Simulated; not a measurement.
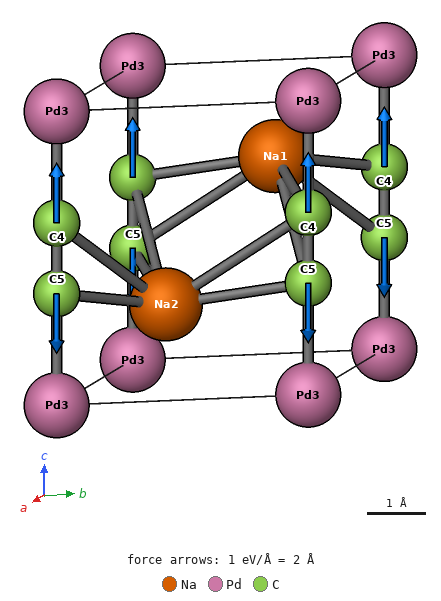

A changed version of a crystal of Na$_{2}$PdC$_{2}$ (built on the database structure type) at its r2SCAN-relaxed geometry, with the computed forces as blue arrows. The picture is a ball-and-stick view of the cell of the calculation, seen slightly off an axis.

The calculation used DFT, PBE, plane waves, PAW. Set-up: plane-wave cutoff 420 eV; k-point mesh 6 × 6 × 6; occupations fermi dirac; smearing width 0.02 eV; no spin polarisation.

Where do the forces point?

Answer. The cell is strained by −0.2 % along c and +2.0 % across it (volume +3.9 %). The atoms and the free axis were relaxed with r2SCAN under that strain, and this is a single point on that geometry. The energy falls by 2.2 meV per atom. The pressure goes from 1.5 to 0.6 GPa. The principal stresses (compression positive) are 2.1 GPa along c and −0.1 GPa across it. The largest forces, 0.54 eV/Å, act on C4 and C5; on C4 it points along +c. The band gap goes from 0.86 to 0.84 eV. Some distances before and after: C–Na 2.614 → 2.665 Å, C–Na 3.119 → 3.165 Å, C–Pd 1.997 → 1.992 Å. The space group stays P-3m1 (No. 164).

Time and hardware: two timed runs behind this (PBE single point; inputs of 5 atoms) took 1.6 s of wall time each, on 4 threads of Arm Neoverse V1. Launch command: `dft run input.yaml --threads 4 --pin off --max-ram 4608MiB --backend cpu --events-out ev --progress --plain --runs-dir out`. The hosts were shared, and the program was a development build.
